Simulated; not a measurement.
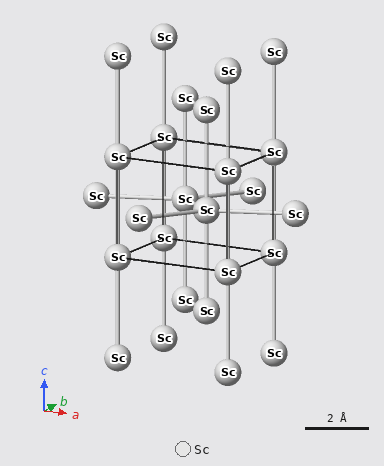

Ball-and-stick drawing of the structure, looking slightly off an axis. Atoms at the boundary of the conventional unit cell (the box) are drawn once for each face, edge or corner they touch. The bonded neighbours beyond the faces are included.

Sc, ω phase (AlB₂-like), space group P6/mmm (No. 191), a = 5.121 Å, b = 5.121 Å, c = 3.233 Å, α = 90.00°, β = 90.00°, γ = 120.00°. Its origin is a structure listed in the Materials Project. Earlier steps of the study may have refined or changed the cell and positions. It went into a calculation with the program.

This one geometry was computed with an electronic-structure code (DFT, plane waves, PAW) at three levels of theory: PBE, LDA and r2SCAN.

Which level gives the highest pressure at this volume, and what does that say about its equilibrium volume?

Highest: PBE (0.0 GPa) and r2SCAN (0.4 GPa), which points to the largest equilibrium volume. Lowest, with the smallest volume: LDA (-4.8 GPa). Levels within 0.5 GPa of each other can't be told apart.

How does the band gap change with the level of theory?

All levels give a metal.

Collect the results in a table.

| level | cutoff (eV) | k-mesh of the run's cell | gap (eV) | pressure (GPa) |
| --- | --- | --- | --- | --- |
| PBE | 420 | 10×10×14 | metal | 0.0 |
| LDA | 420 | 10×10×14 | metal | -4.8 |
| r2SCAN | 500 | 10×10×14 | metal | 0.4 |

Gaps are taken on the k-mesh, the band path or extra points of each run.

Wall-clock times with 3 atoms in the input: PBE single point, 64 s; LDA single point, 66 s; r2SCAN single point, 2.1 min. They ran on one thread of Intel Xeon 6975P-C (Granite Rapids). Launch command: `dft run input.yaml --threads 1 --pin off --max-ram 2560MiB --backend cpu --events-out ev --progress --plain --runs-dir out`. The times give a sense of scale, and aren't a controlled comparison. The hosts were shared, so the times are rough. The program was a development build.
